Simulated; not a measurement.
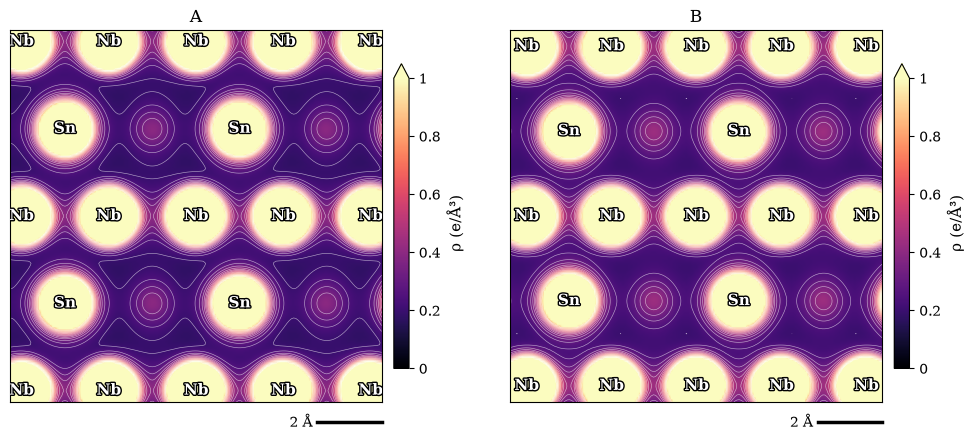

Nb₃Sn. The valence pseudo-density of two cells that differ in size, on the (001) plane of each (indices in the axes of the calculation cell), at one length scale and on one colour scale; one has 18.4 and the other 20.0 Å³ an atom.

Space group Pm-3n.

Theory: DFT PBEsol, scalar-relativistic, plane waves, PAW.

In a PAW calculation such maps are meaningful between the atoms, not at the nuclei.

**Which panel shows the smaller cell, and what does the compression change?**

Panel B is the smaller cell, by 8 % in volume. From the larger cell to the smaller, the shortest Nb–Sn contact goes from 3.03 to 2.95 Å, and the density at its midpoint from 0.22 to 0.25 e/Å³; Nb–Nb goes from 2.71 to 2.64 Å, and the density at its midpoint from 0.4 to 0.44 e/Å³; the pressure goes from −14 to −2.3 GPa.

Time and hardware: of two timed runs behind this (PBEsol single point; inputs of 8 atoms), the shorter needed 15 s of wall time and the longer 16 s, on 2 threads of Arm Neoverse V1. The hosts were shared, and the program was a development build.
